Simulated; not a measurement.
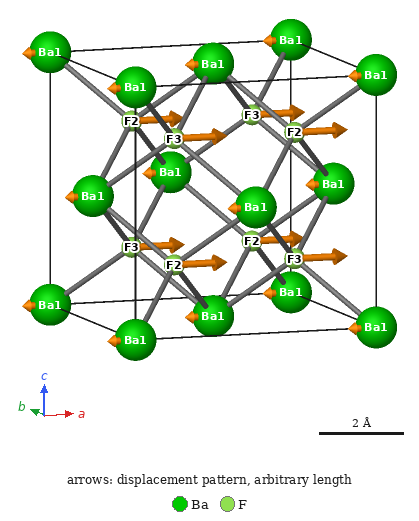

Phonons of crystalline BaF$_{2}$, at the zone centre. The optical levels lie at 180 (×3), 241 (×3) cm⁻¹. One mode is drawn. The orange arrows give the relative displacements of the atoms. Style: ball-and-stick. Shown: the conventional cell (4 times the calculation's cell), slightly off an axis. Lengths and directions refer to the drawn axes.

Level of theory: DFT PBEsol, scalar-relativistic, plane waves, PAW. (plane-wave cutoff 420 eV; k-point mesh 6 × 6 × 6; occupations fixed; no spin polarisation)

Frequencies are those without the non-analytic (LO–TO) term.

**Which of these frequencies is the drawn mode's?**

The level at 180 cm⁻¹. This is the T₁u mode (triply degenerate; one member of the set is drawn), the lowest optical level, infrared-active by symmetry. The F sublattice moves against the Ba sublattice, along a; the kinetic energy is shared as F 78 %, Ba 22 %. Its infrared intensity is 16 (D/Å)²/amu for the set. The value is the transverse one; the longitudinal partner lies at 337 cm⁻¹.

The PBEsol phonon run behind this took 21 s (wall time) on one thread of Arm Neoverse V1, with a peak memory of 0.48 GiB. Command: `dft run input.yaml --threads 1 --pin off --max-ram 4096MiB --backend cpu --events-out ev --progress --plain --runs-dir out`. The host was shared with other jobs. The program was a development build.
